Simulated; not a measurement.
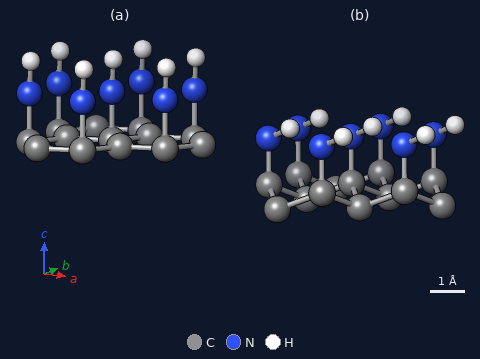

The structure of a slab of composition HC8N (cut from the Fd-3m phase) before (left) and after (right) a constrained relaxation, at one scale.

Style: ball-and-stick. Shown: the atoms within 4.2 Å of the atom that moves most (axes of the 3 × 3 repeat of the cell, outlined in the plane, without the vacuum), slightly off an axis.

Case: NH put at a top C site. The slab is the (1 1 1) face of C with NH on it. 4 atoms are held fixed.

All numbers below come from DFT PBEsol, scalar-relativistic, plane waves, PAW. Set-up: plane-wave cutoff 420 eV; k-point mesh 12 × 12 × 1; occupations gaussian; smearing width 0.05 eV; collinear spin; dipole correction; atoms relaxed in a fixed cell; force threshold 0.03 eV/Å; at most 70 steps.

Summarise the run.

Over 17 accepted moves (18 points after the start) the energy falls by 5.893 eV per cell of the calculation. Largest force component left free by the constraints: 5.3 eV/Å at the start, 0.014 eV/Å at the end. The line search rejected the trial step at point 16 of the run, counted from 0. The atom that moves furthest is the H atom (2.12 Å at 22° to the normal (−c side)). By element the largest moves are H 2.12 Å, C 1.84 Å, N 1.37 Å. The cell stays as it was. Among the contacts that change: C–C 1.451 → 1.565 Å, C–N 1.480 → 1.405 Å, H–N 1.020 → 1.077 Å. Bond angles that change, for instance: C–N–H 168.7° → 109.6°, C–C–N 90.1° → 112.8°, C–C–N 90.1° → 110.5°. The program noted that the starting moments weren't kept.

Limits of the set-up: the periodic images lie only 2.5 Å apart, so the values are limited by the cell's size.

Time and hardware: the PBEsol relaxation behind this (10 atoms in its input) took 19 min on 2 threads of Arm Neoverse V2, with a peak memory of 0.92 GiB. Command: `dft run input.yaml --threads 2 --pin off --max-ram 5120MiB --backend cpu --events-out ev --progress --plain --runs-dir out`. The host was shared with other jobs. The program was a development build.
